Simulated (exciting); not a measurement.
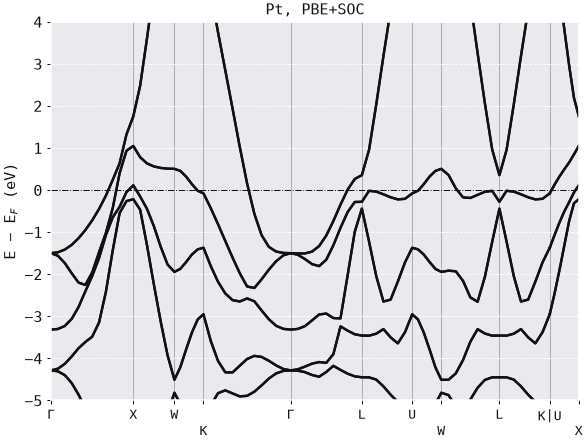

Band structure of fcc Pt, space group Fm-3m, 1 atom in the primitive cell (cubic a = 3.922 Å). Computed with exciting: PBE, all-electron LAPW+lo, shipped species files, valence relativity iora*, spin-orbit coupling, no magnetisation, 9×9×9 k mesh, Fermi-Dirac smearing of 0.05 eV. Energies are counted from the Fermi level.

A metal: bands cross the Fermi level along this path. At W the nearest levels lie 1.94 eV below and 0.51 eV above the Fermi level.

The k mesh is thin for a metal, so its Fermi level is uncertain by some hundredths of an eV. Bands are joined in order of energy, so crossings between the computed points show as kinks or gaps.

Time and hardware: the PBE band structure with spin-orbit coupling behind this needed 1.8 min of wall time on one thread of Intel Xeon Platinum 8488C (Sapphire Rapids). The host was shared with other jobs, which can slow a run.
